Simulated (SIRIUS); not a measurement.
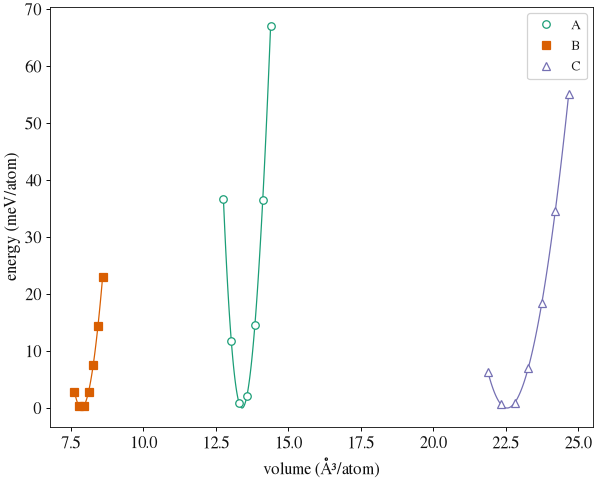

Plotted: energy against volume, with one curve for each element, for Be, Ru and Zr (all in space group P6_3/mmc (No. 194)). The labels are replaced by letters.

How it was computed, with SIRIUS 7.12.0: all-electron LAPW DFT, no spin polarisation; energies at scaled volumes of the given cell, shape and fractions fixed, counted from the fit's minimum, third-order Birch-Murnaghan fit. Level: WC.

occupations Fermi–Dirac; smearing width 0.05 eV; potentials all electron FP LAPW.

> Which letter stands for which compound?

A: Ru; B: Be; C: Zr.

Caveats: the atomic fractions, and in a volume scan the shape, are frozen while scaling, which makes layered, chain and framework solids too stiff.

Timing: 3 timed runs behind this (WC equation of state; inputs of 2 atoms) needed 2 to 9.3 min of wall time each, on one thread of Arm Neoverse V1 or Intel Xeon at 2.5 GHz (Skylake/Cascade Lake). The hosts were shared with other jobs, which can slow a run.
